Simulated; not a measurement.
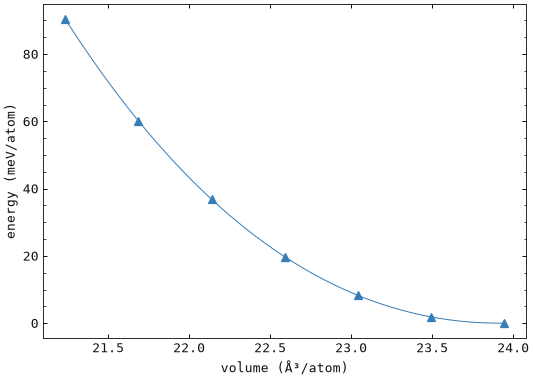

The picture above shows the energy against volume for GaAs, space group F-43m (No. 216).

Structure:
```yaml
crystal:
  lattice:
    - [0.00000, 2.82685, 2.82685]
    - [2.82685, 0.00000, 2.82685]
    - [2.82685, 2.82685, 0.00000]
  atoms:
    - { symbol: As, position: [0.75000, 0.75000, 0.75000] }
    - { symbol: Ga, position: [0.00000, 0.00000, 0.00000] }
```

How it was computed, with an electronic-structure code: plane-wave Hartree-Fock, no spin polarisation; energies at scaled volumes of the given cell, shape and fractions fixed, counted from the fit's minimum, third-order Birch-Murnaghan fit. Level: HF.

k mesh 4×4×4; occupations Fermi–Dirac; smearing width 0.05 eV; potentials built-in PAW; wave cutoff 420 eV; density cutoff 1680 eV.

This calculation gives: equilibrium volume 23.91 Å³/atom and bulk modulus 77.8 GPa.

Now the level changes from HF to r2SCAN50. The second calculation uses wave cutoff 500.0 eV. Predict the effect.

The equilibrium volume falls from 23.91 to 22.23 Å³/atom (−7.0 %) and the bulk modulus rises from 77.8 to 86.1 GPa (+11 %).

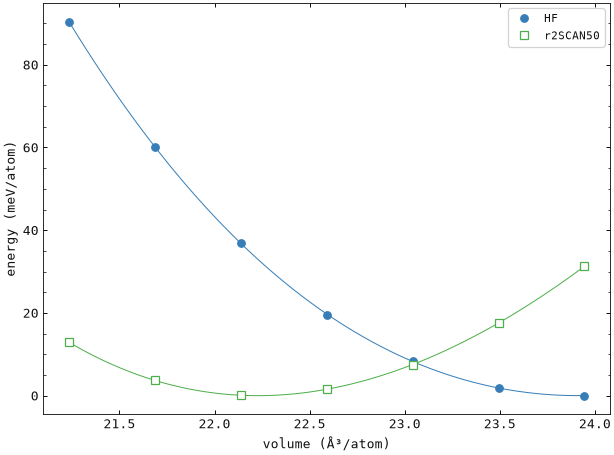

The two results together.

For HF, limits of the calculation: coarse k mesh; the fit and the printed pressures may not fully agree, or the minimum may lie near the end of the range; the functional was run on potentials made for another functional.

For r2SCAN50, limits of the calculation: coarse k mesh.

V0 and the bulk modulus come from third-order Birch–Murnaghan fits.

Wall-clock times with 2 atoms in the input: HF single point (7 runs), 9.8 to 11 s each; r2SCAN50 single point (7 runs), 15 to 16 s each; HF equation of state, 74 s; r2SCAN50 equation of state, 1.8 min. They ran on 2 threads of Arm Neoverse V1 or Arm Neoverse V2. The times give a sense of scale, and aren't a controlled comparison. The hosts were shared, and the program was a development build.
